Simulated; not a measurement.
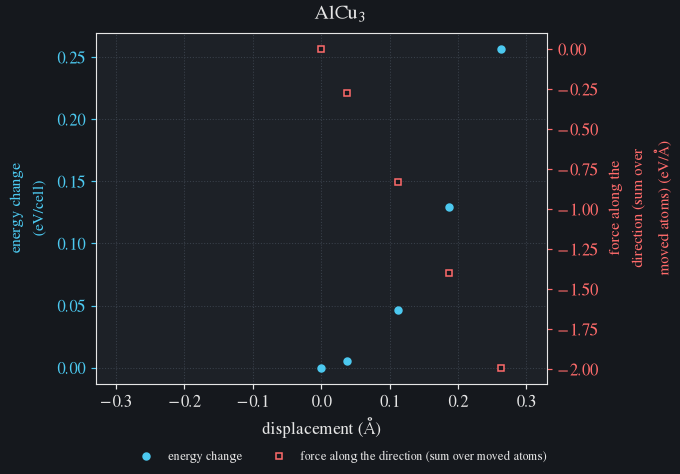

Plotted: energy change and force along the direction (sum over moved atoms) against displacement for AlCu₃, space group Pm-3m (No. 221).

Structure:
```yaml
crystal:
  lattice:
    - [3.63187, 0.00000, 0.00000]
    - [0.00000, 3.63187, 0.00000]
    - [0.00000, 0.00000, 3.63187]
  atoms:
    - { symbol: Al, position: [0.00000, 0.00000, 0.00000] }
    - { symbol: Cu, position: [0.50000, 0.50000, 0.00000] }
    - { symbol: Cu, position: [0.50000, 0.00000, 0.50000] }
    - { symbol: Cu, position: [0.00000, 0.50000, 0.50000] }
```

Computed with an electronic-structure code: one atom of a crystal moved along a line, all else fixed, by plane-wave density functional theory with PAW datasets, free energies less that of the undisturbed cell; scalar-relativistic. Level: PBEsol, no spin polarisation.

- wave cutoff: 420 eV
- k mesh: 14×14×14
- occupations: Gaussian
- smearing width: 0.15 eV
- k shift: (0, 0, 0) (mesh steps)
- start: relaxed
- moved atom: 1
- direction: (−1, 0, 0) (Cartesian unit vector)

The points at displacement −0.225, −0.075, 0.15 and 0.3 follow from computed ones by symmetry.

The points at displacement −0.3000 Å, −0.2250 Å, −0.1500 Å, −0.0750 Å, 0.0750 Å, 0.1500 Å, 0.2250 Å and 0.3000 Å are left out of the plot. What values does the calculation give there?

```
displacement (Å)  energy change (eV/cell)  force along the direction (sum over moved atoms) (eV/Å)
         -0.3000                   0.3369                                                     2.30
         -0.2250                   0.1875                                                     1.69
         -0.1500                   0.0827                                                     1.11
         -0.0750                   0.0206                                                     0.55
          0.0750                   0.0206                                                    -0.55
          0.1500                   0.0827                                                    -1.11
          0.2250                   0.1875                                                    -1.69
          0.3000                   0.3369                                                    -2.30
```

Cost: 9 of the runs behind this (PBEsol single point; inputs of 4 atoms) took 9.6 to 57 s of wall time each (median 38 s), on one thread of Intel Xeon Platinum 8259CL (Skylake/Cascade Lake). Launch command: `dft run input.yaml --threads 1 --pin off --max-ram 2560MiB --backend cpu --events-out ev --progress --plain --runs-dir out`. The hosts were shared, and the program was a development build.
